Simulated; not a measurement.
## Two runs on MoSi₂

System: MoSi₂ (9 atoms in the cell).
Method of run 1: DFT PBE, scalar-relativistic, plane waves, PAW, no spin polarisation.

The structure derives from a Materials Project entry. Text and figures count atoms from 1; the logs count them from 0 in places.

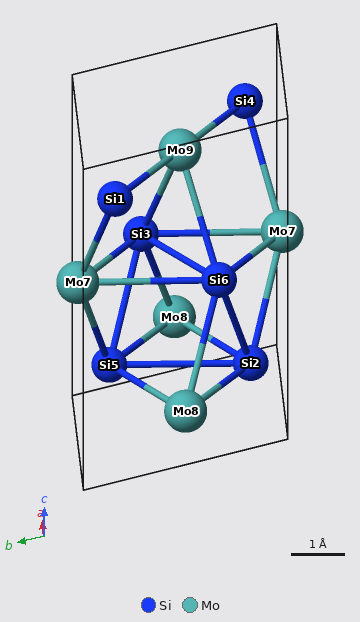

**Figure 1.** The structure (ball-and-stick view of the cell of the calculation, seen at an oblique angle; atoms are numbered from 1 in the order of the input). Near neighbours in the crystal (not all of them lie inside the picture): Si has 5 Mo at 2.57 to 2.67 Å and 5 Si at 2.55 to 2.67 Å; Mo has 10 Si at 2.57 to 2.67 Å.

The input, run 1:
```yaml
crystal:
  lattice:
    - [4.5854715599, 0.0, 0.0]
    - [-2.29273578, 3.9711348592, 0.0]
    - [0.0, 0.0, 6.5797601]
  atoms:
    - { symbol: Si, position: [0.16387298, 0.83612702, 0.83333333] }
    - { symbol: Si, position: [0.32774596, 0.16387298, 0.16666667] }
    - { symbol: Si, position: [0.83612702, 0.67225404, 0.5] }
    - { symbol: Si, position: [0.83612702, 0.16387298, 0.83333333] }
    - { symbol: Si, position: [0.67225404, 0.83612702, 0.16666667] }
    - { symbol: Si, position: [0.16387298, 0.32774596, 0.5] }
    - { symbol: Mo, position: [0.5, 0.0, 0.5] }
    - { symbol: Mo, position: [0.0, 0.5, 0.16666667] }
    - { symbol: Mo, position: [0.5, 0.5, 0.83333333] }
basis:
  ecutwfc: 500
  fft_grid_basis: typed
kpoints:
  mp_grid: { grid: [9, 9, 6] }
hamiltonian:
  xc: pbe
  pseudopotentials: { kind: paw }
scf:
  occupations: { method: gaussian, width: 0.05 }
output:
  forces: true
  stress: true
  eigenvalues: true
  bader: true
  write_density: true
  volumetric_format: npy
  elf: true
```

Command:
```bash
dft run input.yaml --threads 2 --pin off --max-ram 4096MiB --backend cpu --events-out ev --progress --plain --runs-dir out
```

Hardware: 2 threads of Intel Xeon (Granite Rapids), 32 GiB of memory available, shared host.

Output, shortened to warnings, some set-up lines, iterations and results (run 1):
```
Basis set: ecut = 500 eV, 3101 PW (Γ), exchange–correlation on 72×72×96 points (8 copies of the dense FFT grid, shifted against one another)
Symmetry: 12 space group operations
k-points: 48 of 486 (time reversal used)
Initial density: superposition of atomic densities (neutral atoms: chi_scale 0, normalization atom), corrected by the library's trained network
[...]
SCF iter   1: F=—  HF=-18687.113344 eV  |F-HF|=—  |Δ(HF+E_count)|=         —  Δρ=6.75e-3  dr2=4.38e-2  ethr=1.77e-3  ⟨swp⟩=7.6  Hψ=8847  notcnv=0
SCF iter   2: F=—  HF=-18687.111735 eV  |F-HF|=—  |Δ(HF+E_count)|=   1.61e-3  Δρ=3.36e-3  dr2=6.89e-3  ethr=6.64e-5  ⟨swp⟩=1.8  Hψ=2525  notcnv=0  defer=1
SCF iter   3: F=—  HF=-18687.112121 eV  |F-HF|=—  |Δ(HF+E_count)|=   3.86e-4  Δρ=6.99e-4  dr2=2.90e-4  ethr=1.04e-5  ⟨swp⟩=2.3  Hψ=2444  notcnv=0  defer=1
SCF iter   4: F=—  HF=-18687.112159 eV  |F-HF|=—  |Δ(HF+E_count)|=   3.77e-5  Δρ=7.13e-5  dr2=2.62e-6  ethr=4.40e-7  ⟨swp⟩=2.3  Hψ=2735  notcnv=0  defer=1
SCF iter   5: F=—  HF=-18687.112133 eV  |F-HF|=—  |Δ(HF+E_count)|=   2.58e-5  Δρ=8.42e-6  dr2=4.41e-8  ethr=3.98e-9  ⟨swp⟩=2.5  Hψ=3448  notcnv=0  defer=1
SCF iter   6: F=-18687.112133 eV  HF=-18687.112133 eV  |F-HF|=4.73e-11  |Δ(HF+E_count)|=   6.38e-9  Δρ=1.10e-6  dr2=9.47e-10  ethr=6.68e-11  ⟨swp⟩=7.0  Hψ=7397  notcnv=0
SCF 1 converged in 6 iterations: F = -18687.112133 eV  dr2 = 9.47e-10
SCF converged after 6 iterations
Free energy (F): -18687.112133 eV
Harris-Foulkes:  -18687.112133 eV  (|F-HF|=4.73e-11)
Internal energy: -18687.112110 eV  (E = F + TS)
E sigma→0 (E₀):  -18687.112121 eV
Entropy (-TS):   -0.000023 eV (-0.003 meV/atom)
Fermi energy:    16.687004 eV
--- Per-component energies (eV) ---
  E_band       = -127.662939
  E_kinetic    = 1597.229144
  E_local      = -3424.424203  (includes V_loc(G=0)·N_el)
  E_nonlocal   = 579.019997
  E_hartree    = 1277.814459
  E_xc         = -896.307182
  E_vxc        = -987.647414  (∫ρ·V_xc dr)
  E_paw        = -12680.849975  (= ΣΔE_a)
  E_vpaw       = -447.470002  (= ΣTr[D̂ρ^β])
  E_aug_tail   = 0.000058  (compensation charges beyond the density's cutoff)
  E_ewald      = -5139.594408
  E_smearing   = -0.000023  (= −TS)
  E_closure    = 0.000000  (closes the sum)
  Σ components = -18687.112133   (vs F -18687.112133, Δ=0.00e0)
--- Forces (eV/Å), atoms counted from 1 ---
  atom   1  Si     0.00906175    -0.00523181    -0.00000000
  atom   2  Si     0.00906175     0.00523181     0.00000000
  atom   3  Si     0.00000000    -0.01046361    -0.00000000
  atom   4  Si    -0.00906175     0.00523181    -0.00000000
  atom   5  Si    -0.00906175    -0.00523181     0.00000000
  atom   6  Si    -0.00000000     0.01046361    -0.00000000
  atom   7  Mo     0.00000000     0.00000000    -0.00000000
  atom   8  Mo    -0.00000000     0.00000000    -0.00000000
  atom   9  Mo     0.00000000     0.00000000     0.00000000
  max |Σ_I F_I| component: 5.84e-17 eV/Å
--- Stress (GPa, compression-positive) ---
        3.563875       0.000000       0.000000
        0.000000       3.563875      -0.000000
        0.000000       0.000000       3.443633
  P = ⅓ Tr σ = 3.5238 GPa (35.238 kbar)
--- Bader charges: 9 sites ---
  site symbol  charge [e]  shift [e]
     0     Si     -0.0708     0.0020
     1     Si     -0.0708     0.0020
     2     Si     -0.0707     0.0020
     3     Si     -0.0708     0.0020
     4     Si     -0.0708     0.0020
     5     Si     -0.0709     0.0020
     6     Mo      0.1416     0.0039
     7     Mo      0.1416     0.0039
     8     Mo      0.1416     0.0039
  estimated error of the sums over rays = 6.4e-4 e
```

Run 2 used a changed input.

The two runs side by side:

```csv
quantity,run 1,run 2
outcome,converged,converged
free energy per atom (eV),−2076.3458,−2082.3510
gap on the mesh (eV),0.18,0.29
pressure (GPa),3.52,−0.24
largest force (eV/Å),0.010,0.002
SCF iterations,6,7
irreducible k-points,48,48
plane waves at Γ,3101,3101
wall time (shared host),48 s,46 s
```

Which change of the input explains these differences?

The change (lines with − go, lines with + come):
```diff
-  xc: pbe
+  xc: r2scan
-  elf: true
```

The total energies belong to different methods, so their difference says nothing on which is more stable or more accurate. The gap on the mesh goes from 0.18 to 0.29 eV. The pressure goes from 3.52 to −0.24 GPa. The functional changes from PBE to r2SCAN. The SCF takes 7 iterations against 6.

Output, shortened to warnings, some set-up lines, iterations and results (run 2):
```
Basis set: ecut = 500 eV, 3101 PW (Γ), exchange–correlation on 144×144×192 points (64 copies of the dense FFT grid, shifted against one another)
Symmetry: 12 space group operations
k-points: 48 of 486 (time reversal used)
Initial density: superposition of atomic densities (neutral atoms: chi_scale 0, normalization atom), corrected by the library's trained network
[...]
SCF iter   1: F=—  HF=-18741.044976 eV  |F-HF|=—  |Δ(HF+E_count)|=         —  Δρ=9.63e-3  dr2=8.24e-2  dr2_τ=1.02e-1  ethr=1.77e-3  ⟨swp⟩=7.5  Hψ=9032  notcnv=0
SCF iter   2: F=—  HF=-18741.157364 eV  |F-HF|=—  |Δ(HF+E_count)|=   1.12e-1  Δρ=6.03e-3  dr2=2.50e-2  dr2_τ=1.38e-3  ethr=1.25e-4  ⟨swp⟩=2.0  Hψ=3705  notcnv=0  defer=135
SCF iter   3: F=—  HF=-18741.160362 eV  |F-HF|=—  |Δ(HF+E_count)|=   3.00e-3  Δρ=1.90e-3  dr2=6.71e-3  dr2_τ=1.73e-3  ethr=3.79e-5  ⟨swp⟩=2.0  Hψ=3558  notcnv=0  defer=87
SCF iter   4: F=—  HF=-18741.159424 eV  |F-HF|=—  |Δ(HF+E_count)|=   9.38e-4  Δρ=3.35e-4  dr2=5.91e-5  dr2_τ=8.18e-6  ethr=1.02e-5  ⟨swp⟩=2.0  Hψ=2602  notcnv=0  defer=87
SCF iter   5: F=—  HF=-18741.159436 eV  |F-HF|=—  |Δ(HF+E_count)|=   1.18e-5  Δρ=9.22e-5  dr2=8.37e-6  dr2_τ=4.74e-7  ethr=8.96e-8  ⟨swp⟩=2.0  Hψ=3291  notcnv=0  defer=87
SCF iter   6: F=—  HF=-18741.159439 eV  |F-HF|=—  |Δ(HF+E_count)|=   2.77e-6  Δρ=1.94e-5  dr2=4.38e-7  dr2_τ=2.55e-8  ethr=1.27e-8  ⟨swp⟩=2.0  Hψ=2903  notcnv=0  defer=87
SCF iter   7: F=-18741.159439 eV  HF=-18741.159439 eV  |F-HF|=1.39e-8  |Δ(HF+E_count)|=   2.41e-7  Δρ=3.67e-6  dr2=1.08e-8  dr2_τ=4.22e-10  ethr=1.52e-10  ⟨swp⟩=8.7  Hψ=8334  …
SCF 1 converged in 7 iterations: F = -18741.159439 eV  dr2 = 1.08e-8
SCF converged after 7 iterations
Free energy (F): -18741.159439 eV
Harris-Foulkes:  -18741.159439 eV  (|F-HF|=1.39e-8)
Internal energy: -18741.159439 eV  (E = F + TS)
E sigma→0 (E₀):  -18741.159439 eV
Entropy (-TS):   -0.000000 eV (-0.000 meV/atom)
Fermi energy:    16.726532 eV
--- Per-component energies (eV) ---
  E_band       = -172.623380
  E_kinetic    = 1594.028686
  E_local      = -3413.355456  (includes V_loc(G=0)·N_el)
  E_nonlocal   = 571.163547
  E_hartree    = 1275.280077
  E_xc         = -858.421590
  E_vxc        = -1090.154664  (∫ρ·V_xc dr)
  E_paw        = -12769.138146  (= ΣΔE_a)
  E_vpaw       = -449.656752  (= ΣTr[D̂ρ^β])
  E_aug_tail   = 0.000058  (compensation charges beyond the density's cutoff)
  E_vtau       = 64.787663  (kinetic-family band-sum trace: ∫τ·v_τ [+ j·A + Jᵃ·Aᵃ] dr)
  E_ewald      = -5139.594408
  E_core_change = -1.122209  (= ΣΔE_core)
  E_smearing   = -0.000000  (= −TS)
  E_closure    = 0.000000  (closes the sum)
  Σ components = -18741.159439   (vs F -18741.159439, Δ=0.00e0)
--- Forces (eV/Å), atoms counted from 1 ---
  atom   1  Si    -0.00130666     0.00075440    -0.00000000
  atom   2  Si    -0.00130666    -0.00075440     0.00000000
  atom   3  Si    -0.00000000     0.00150880     0.00000000
  atom   4  Si     0.00130666    -0.00075440    -0.00000000
  atom   5  Si     0.00130666     0.00075440     0.00000000
  atom   6  Si     0.00000000    -0.00150880     0.00000000
  atom   7  Mo    -0.00000000    -0.00000000     0.00000000
  atom   8  Mo     0.00000000     0.00000000    -0.00000000
  atom   9  Mo    -0.00000000     0.00000000     0.00000000
  max |Σ_I F_I| component: 2.00e-17 eV/Å
--- Stress (GPa, compression-positive) ---
       -0.223716       0.000000       0.000000
        0.000000      -0.223716      -0.000000
        0.000000       0.000000      -0.286027
  P = ⅓ Tr σ = -0.2445 GPa (-2.445 kbar)
--- Bader charges: 9 sites ---
  site symbol  charge [e]  shift [e]
     0     Si     -0.0932     0.0017
     1     Si     -0.0932     0.0017
     2     Si     -0.0932     0.0017
     3     Si     -0.0932     0.0017
     4     Si     -0.0932     0.0017
     5     Si     -0.0932     0.0017
     6     Mo      0.1864     0.0034
     7     Mo      0.1864     0.0034
     8     Mo      0.1864     0.0034
  estimated error of the sums over rays = 7.8e-4 e
```
